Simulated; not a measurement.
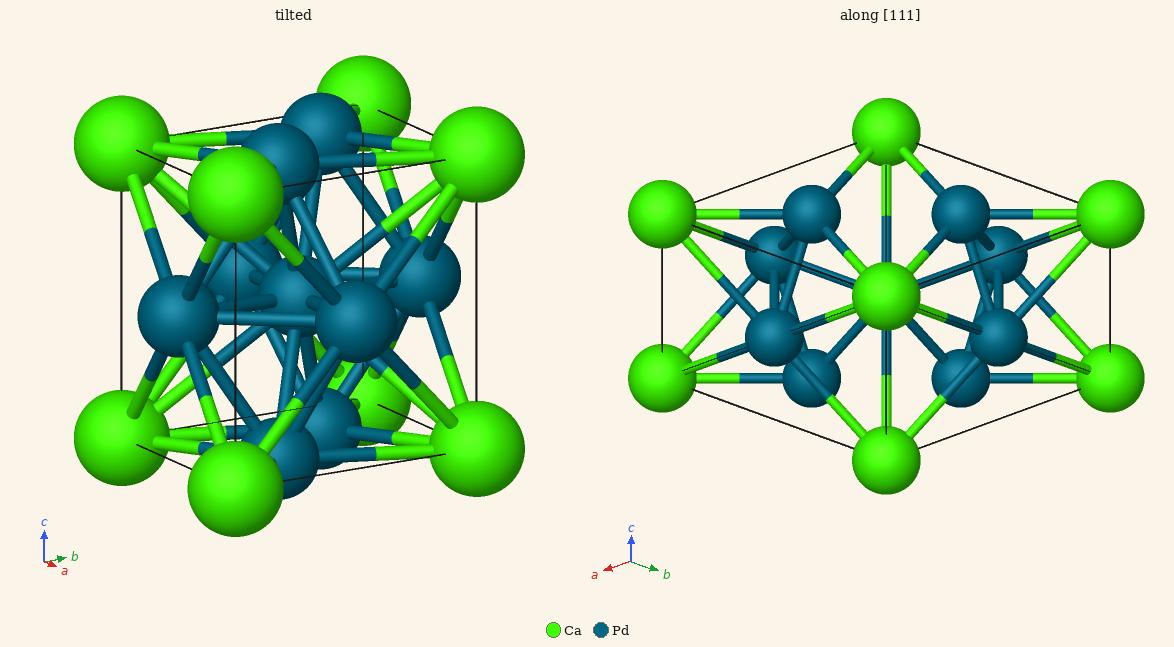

Crystal structure, ball-and-stick style, seen slightly off an axis and along [111]. The box is the conventional unit cell; atoms on or close to its faces, edges and corners are drawn wherever they repeat. Cell: a = 5.108 Å, b = 5.108 Å, c = 4.192 Å, α = 90.00°, β = 90.00°, γ = 120.00°.

- Its composition is CaPd$_{5}$.
- It takes space group P6/mmm (No. 191) on a primitive hexagonal lattice.
- Type of structure: CaCu₅ type.
- The cell has 6 atoms, namely 1 Ca, 5 Pd.
- About every Ca there are 18 Pd at about 2.9 to 3.3 Å. Not all metal-metal contacts are counted.
- The bonds build a three-dimensional framework.

This is a structure as deposited in the Crystallography Open Database, scaled to 97.7 % of the listed volume, not relaxed. The program was used for an electronic-structure calculation on it.

At this level of theory the cell isn't at rest (compressed, at 19 GPa), so its distances can differ from those at equilibrium, the more so the softer the solid.

The run behind this (6 atoms in its input) took 60 s of wall time on one thread (processor not recorded). The program was a development build.
